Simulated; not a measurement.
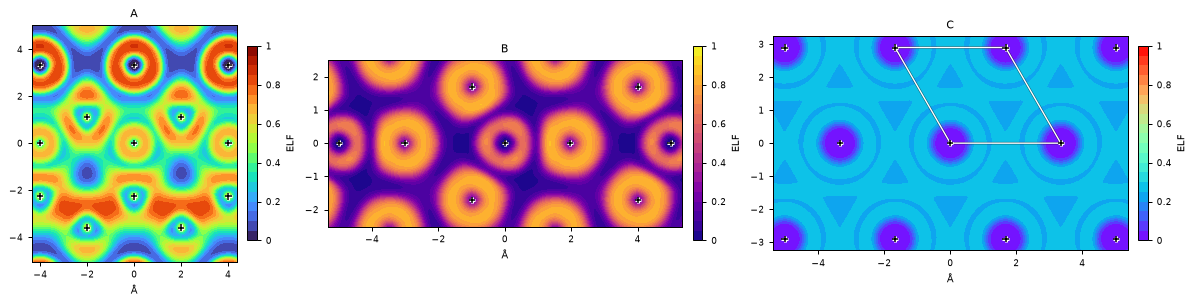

The electron localisation function of 3 systems, each on a plane through atoms (crosses mark nuclei in the plane).

All numbers below come from Kohn-Sham DFT of a periodic cell, PBEsol, built-in PAW.

System 1: In, the (001) plane of the conventional cell. Space group R-3m; a cell that goes back to a database of computed crystals (as listed there, or changed since), not necessarily the ambient phase.

```xyz
9
Lattice="3.3477 0.0000 0.0000 -1.6738 2.8992 0.0000 0.0000 0.0000 23.8293" Properties=species:S:1:pos:R:3 pbc="T T T"
In    0.0000    0.0000    5.2820
In    1.6739    0.9664   13.2253
In    0.0000    1.9328   21.1683
In    1.6739    0.9664    2.6610
In    0.0000    1.9328   10.6041
In    0.0000    0.0000   18.5473
In    0.0000    0.0000    0.0000
In    1.6739    0.9664    7.9430
In    0.0000    1.9328   15.8863
```

System 2: LaSi₃Ir, the (010) plane of the conventional cell. Space group I4mm; computed pressure about 30 GPa in this cell.

```xyz
10
Lattice="4.0147 0.0000 0.0000 0.0000 4.0147 0.0000 0.0000 0.0000 9.4015" Properties=species:S:1:pos:R:3 pbc="T T T"
Ir    0.0000    0.0000    6.0939
Ir    2.0073    2.0073    1.3931
La    0.0000    0.0000    0.0219
La    2.0073    2.0073    4.7227
Si    0.0000    0.0000    3.8257
Si    2.0073    2.0073    8.5264
Si    2.0073    0.0000    2.5012
Si    0.0000    2.0073    7.2020
Si    0.0000    2.0073    2.5012
Si    2.0073    0.0000    7.2020
```

System 3: TiO, the (001) plane of the conventional cell. Space group P-62m; a cell that goes back to a database of computed crystals (as listed there, or changed since), not necessarily the ambient phase; computed pressure about −6 GPa in this cell.

```yaml
crystal:
  lattice:
    - [4.98909, 0.00000, 0.00000]
    - [-2.49454, 4.32068, 0.00000]
    - [0.00000, 0.00000, 2.87331]
  atoms:
    - { symbol: Ti, position: [0.00000, 0.00000, 0.00000] }
    - { symbol: Ti, position: [0.33333, 0.66667, 0.50000] }
    - { symbol: Ti, position: [0.66667, 0.33333, 0.50000] }
    - { symbol: O, position: [0.00000, 0.39444, 0.00000] }
    - { symbol: O, position: [0.39444, 0.00000, 0.00000] }
    - { symbol: O, position: [0.60556, 0.60556, 0.00000] }
```

**Match each panel to its system.**

Panel A is system 2, LaSi₃Ir: the plane holds Ir, La and Si. Si–Ir (2.27 Å): the ELF peaks at about 0.75 in the valence shell of Si, 0.8 Å from its nucleus, and is about 0.45 at the midpoint. Panel B is system 3, TiO: the plane holds Ti and O. Ti–O (1.97 Å): the ELF peaks at about 0.85 in the valence shell of O, 0.6 Å from its nucleus, and is about 0.20 at the midpoint (no shared electron pair shows on this line). Panel C is system 1, In: the plane holds In. In–In (3.35 Å): the ELF is about 0.25 at the midpoint (no localised pair shows between them).

Wall time of the runs: PBEsol band structure (6 atoms), 15 s; PBEsol cell relaxation (2 runs, 3 to 5 atoms), 31 to 83 s each. They ran on 2 threads of Arm Neoverse V2. Launch command: `dft run input.yaml --threads 2 --pin off --max-ram 5632MiB --backend cpu --events-out ev --progress --plain --runs-dir out`. This isn't a like-for-like benchmark. The hosts were shared, and the program was a development build.
